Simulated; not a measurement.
System: CaHI.

Input

```
crystal:
  lattice:
    - [3.9800517456, 0.0, 0.0]
    - [0.0, 3.9800517456, 0.0]
    - [0.0, 0.0, 8.6114469081]
  atoms:
    - { symbol: Ca, position: [0.0, 0.5, 0.1383353366] }
    - { symbol: Ca, position: [0.5, 0.0, 0.8616646634] }
    - { symbol: H, position: [0.0, 0.0, 0.0] }
    - { symbol: H, position: [0.5, 0.5, 0.0] }
    - { symbol: I, position: [0.0, 0.5, 0.6798548043] }
    - { symbol: I, position: [0.5, 0.0, 0.3201451957] }
kpoints:
  mp_grid: { grid: [6, 6, 4] }
hamiltonian:
  xc: r2scan
  dispersion: rvv10
scf:
  occupations: { method: fermi_dirac, width: 0.02 }
relax:
  f_tol: 0.005
  cell: {}
output:
  write_density: true
  write_potential: true
  elf: true
  volumetric_format: npy
```

Run with:

```sh
dft run input.yaml --threads 2 --pin off --max-ram 18432MiB --backend cpu --events-out ev --progress --plain --runs-dir out
```

Below, planes, directions and counts refer to the conventional cell (a = 4.00 Å, b = 4.00 Å, c = 8.76 Å, α = 90.00°, β = 90.00°, γ = 90.00°).

The fields are those of the run's last geometry, not of the input's.

Space group P4/nmm; started from the measured structure prototype, which need not be the ambient phase.

Level of theory: DFT, r2SCAN+rVV10, plane waves, PAW.

**What can the converged valence pseudo-density and electron localisation function tell about the bonding?**

Ca–H (2.34 Å): the density is about 0.18 e/Å³ at the midpoint; the ELF climbs to about 1 towards the hydrogen.

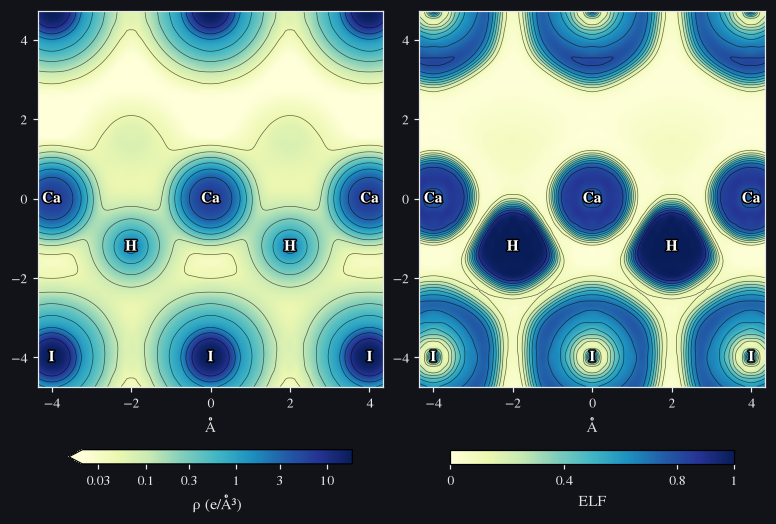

Computed valence pseudo-density and electron localisation function on the (100) plane of the conventional cell, in this order. 

In a PAW calculation such maps are meaningful between the atoms, not at the nuclei.

Timing: the r2SCAN+rVV10 relaxation behind this (6 atoms in its input) took 72 s of wall time on 2 threads of AMD EPYC 7R13 (Zen 3), with a peak memory of 1 GiB. The host was shared with other jobs. The program was a development build.
